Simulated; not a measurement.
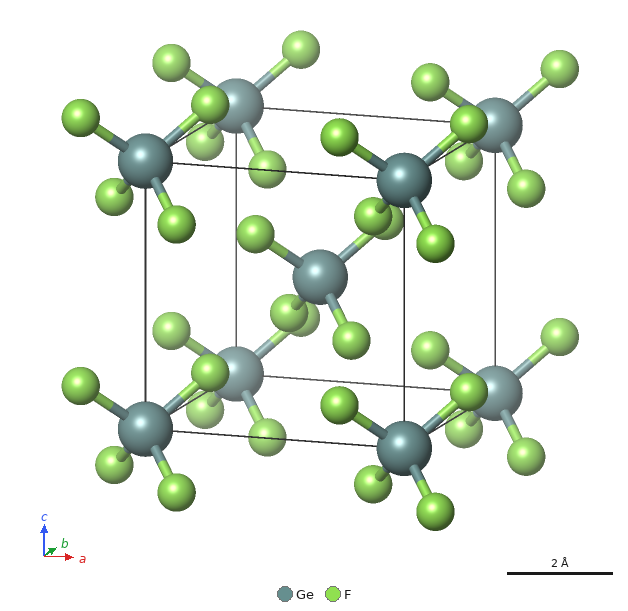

The crystal in a ball-and-stick representation, seen slightly off an axis. The conventional unit cell is drawn as a box. Some neighbours outside the box are added.

GeF4, space group I-43m (No. 217), a = 5.27 Å, b = 5.27 Å, c = 5.27 Å, α = 90.00°, β = 90.00°, γ = 90.00°.

Electronic-structure method: unnamed code, DFT, LDA, plane waves, PAW. Parameters: plane waves up to 420 eV, k-points about 0.21 Å⁻¹ apart, no spin polarisation.

**What does the calculation say: metal or gapped?**

An insulator at this level, with a gap of 5.25 eV, indirect; the smallest direct gap is 5.66 eV.

**Would the cell expand or shrink if it could?**

The computed pressure is -1.1 GPa (stretched: it would shrink).

It goes back to a structure as deposited in the Crystallography Open Database. Earlier steps of the study may have refined or changed the cell and positions. It went into a calculation with the program.

The LDA single point behind this (5 atoms in its input) took 3.1 s on 2 threads of AMD EPYC 7R13 (Zen 3). Launch command: `dft run input.yaml --threads 2 --pin off --max-ram 29491MiB --backend cpu --events-out ev --progress --plain --runs-dir out`. The host was shared with other jobs. The program was a development build.
